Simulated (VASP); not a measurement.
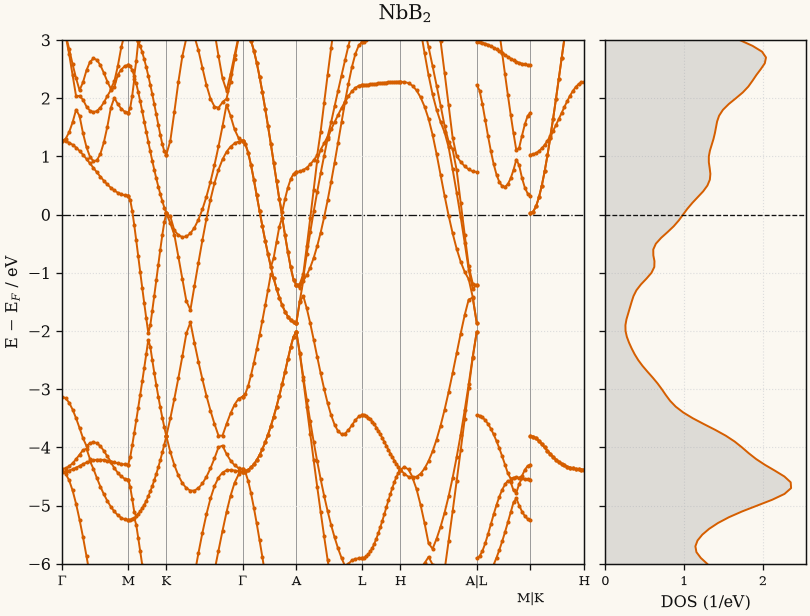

Band structure and density of states. Energies are counted from the Fermi level. The DOS curve is built from the levels of the k mesh with Gaussians 0.55 eV wide, which also blur the band edges; ripples of that width can come from the mesh.

> Which Bravais lattice do the labels of the path belong to?

A hexagonal (primitive) lattice: the path Γ–M–K–Γ–A–L–H–A|L–M|K–H runs through the special points of its Brillouin zone.

Structure: AlB2-type NbB₂, space group P6/mmm, 3 atoms in the cell; a = 3.094 Å, c = 3.292 Å (hexagonal axes).

Level of theory: PBEsol, VASP PAW PBE potentials, release 64 (Nb_sv, B), no spin polarisation, no spin-orbit coupling, 15×15×12 k mesh, 520 eV cutoff, Gaussian smearing of 0.1 eV; code VASP.

> Is there a gap at the Fermi level?

A metal: bands cross the Fermi level along this path.

> Which levels at H lie nearest to the Fermi level?

At H the nearest levels lie 4.38 eV below and 2.28 eV above the Fermi level.

> What is the density of states at the Fermi level?

The density of states at the Fermi level is about 0.99 per eV and cell (mean within 0.25 eV), or 0.33 per atom.

The PAW data sets were made with another functional. The cell was derived from a database entry in an earlier step, so it needn't be the measured one. Bands are joined in order of energy, so crossings between the computed points show as kinks or gaps.

Time and hardware: the PBEsol band structure behind this (3 atoms in its input) took 44 s on one MPI rank of Intel Xeon Platinum 8488C (Sapphire Rapids). Launch command: `mpirun -np 1 vasp_std > vasp.out`. The host was shared, so the time is rough.
